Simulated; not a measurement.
Take the following structure.

```
Sr Mg Sb
1.0
     4.70000    0.00000    0.00000
    -2.35000    4.07032    0.00000
     0.00000    0.00000    7.83000
Sr Mg Sb
1 2 2
Direct
  0.00000 0.00000 0.00000
  0.33333 0.66667 0.62860
  0.66667 0.33333 0.37140
  0.33333 0.66667 0.25710
  0.66667 0.33333 0.74290
```

Work out the structure from the coordinates.

Answer. Chemical formula SrMg2Sb2. It belongs to space group P-3m1 (No. 164) and has a primitive hexagonal lattice. Among the common structure types it is CaAl₂Si₂ type. Content of the cell: 1 Sr, 2 Mg, 2 Sb (Z = 1). Each Sr atom is coordinated by six Sb in an octahedral arrangement at 3.38 Å. The Mg atoms are each bonded to four Sb in a tetrahedral arrangement at 2.86 to 2.91 Å. The coordination shell of Sb holds four Mg and three Sr (2.86 to 2.91 Å to Mg, 3.38 Å to Sr). With all bonds counted the structure is a three-dimensional framework. Leaving out the bonds to Sr, what remains is MgSb layers parallel to (001).

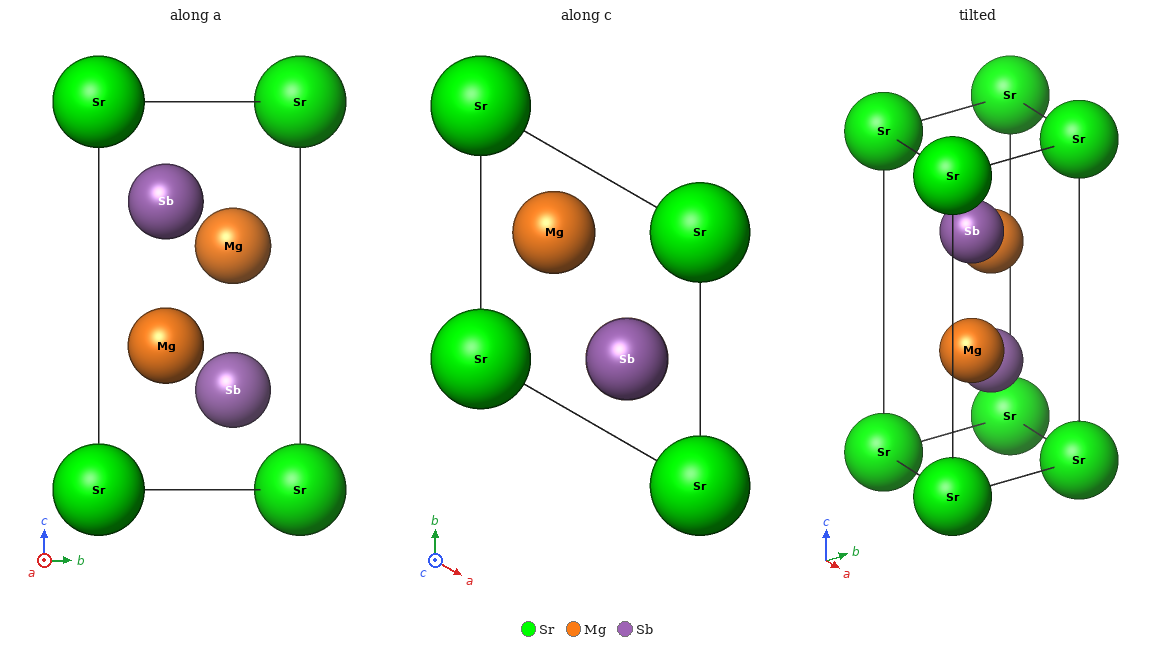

Spheres-only drawing of the structure, looking along the a axis, along the c axis and slightly off an axis. One conventional unit cell is framed, with atoms on its boundary repeated.

The structure was taken from a structure as deposited in the Crystallography Open Database. Earlier steps of the study may have refined or changed the cell and positions. It went into a calculation with the program.

Run time: the PBE single point behind this (5 atoms in its input) needed 3.1 s of wall time on one thread (processor not recorded). The command was `dft run input.yaml --threads 1 --pin off --max-ram 1331MiB --backend cpu --events-out ev --progress --plain --runs-dir out`. The program was a development build.
